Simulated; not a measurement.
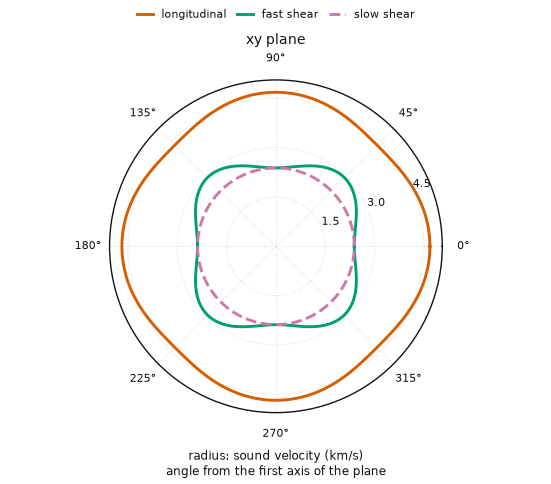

Plotted: sound velocities against the direction of travel in the xy plane, from the elastic constants and the density for NaCl, space group Fm-3m (No. 225).

Starting cell:
```xyz
2
Lattice="0.0000 2.7941 2.7941 2.7941 0.0000 2.7941 2.7941 2.7941 0.0000" Properties=species:S:1:pos:R:3 pbc="T T T"
Cl    2.7941    2.7941    2.7941
Na    0.0000    0.0000    0.0000
```

Computed with an electronic-structure code: plane-wave DFT, no spin polarisation; elastic constants in Voigt order on the axes of the given cell. Level: LDA.

k mesh 6×6×6; occupations fixed; potentials built-in PAW; wave cutoff 420 eV; density cutoff 1680 eV; program settings xc grid level 1.

Q: How fast does sound travel along the Cartesian axes?

A: Along x the longitudinal wave runs at 4.68 km/s and the transverse ones at 2.38 and 2.38 km/s, the same along y and z; along x + y they run at 4.35, 2.95 and 2.38 km/s (density 2.22 g/cm³).

Cost: the LDA elastic-constant run behind this (2 atoms in its input) took 2 s of wall time on 2 threads of Intel Xeon Platinum 8488C (Sapphire Rapids), with a peak memory of 0.36 GiB. The host was shared, and the program was a development build.
